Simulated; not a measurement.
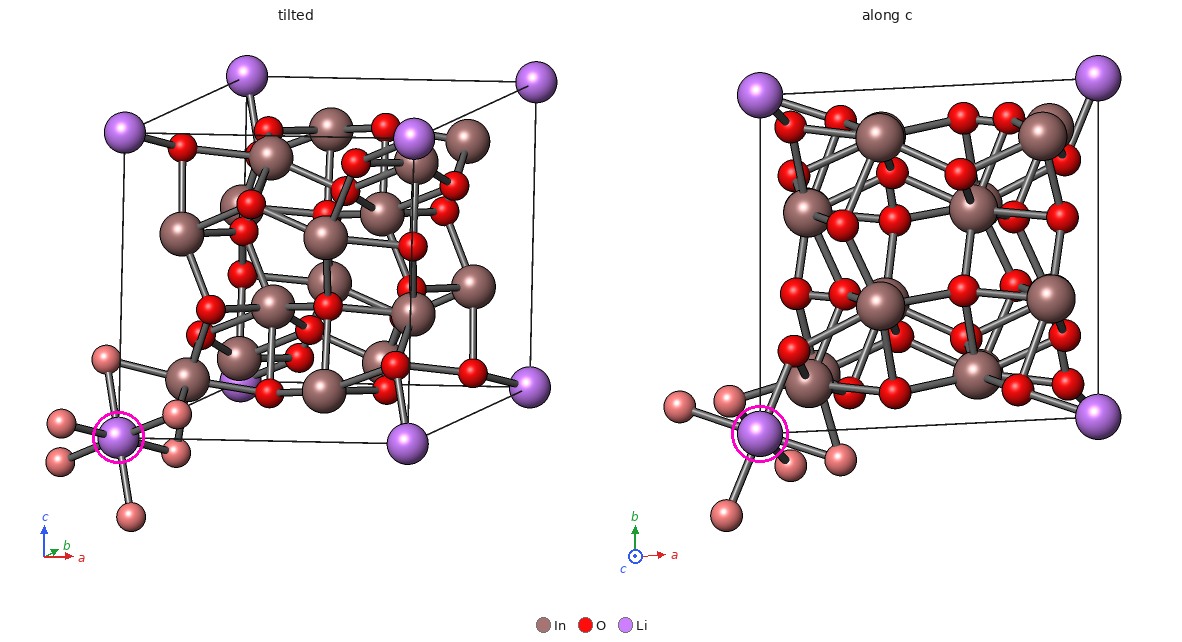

The image is a ball-and-stick drawing of a crystal, viewed slightly off an axis and along the c axis. The edges of the simulation cell are marked. The neighbours of the ringed atom that lie outside the box are added in fainter colours.

Pairs joined by sticks: In–O up to 2.70 Å, Li–O up to 2.52 Å (cut-off distances).

The composition is LiIn₁₆O₂₄.

Which atoms are bonded to In?

Six O. Some metal-metal contacts may not be counted.

What is the environment of the ringed atom?

It is the only lithium atom in the cell, bonded to six O in an octahedral arrangement.

Does the bonding give isolated units, chains, sheets or a framework?

The bonds build a three-dimensional framework.

The model was built from a structure listed in the Materials Project, repeated into a supercell with a point defect put in. The atoms were relaxed in a fixed cell with the program, DFT PBE, scalar-relativistic, plane waves, PAW.

Timing: the PBE relaxation behind this (41 atoms in its input) took 4.8 min of wall time on 8 threads of Arm Neoverse V1, with a peak memory of 4.2 GiB. The host was shared, so the time is rough. The program was a development build.
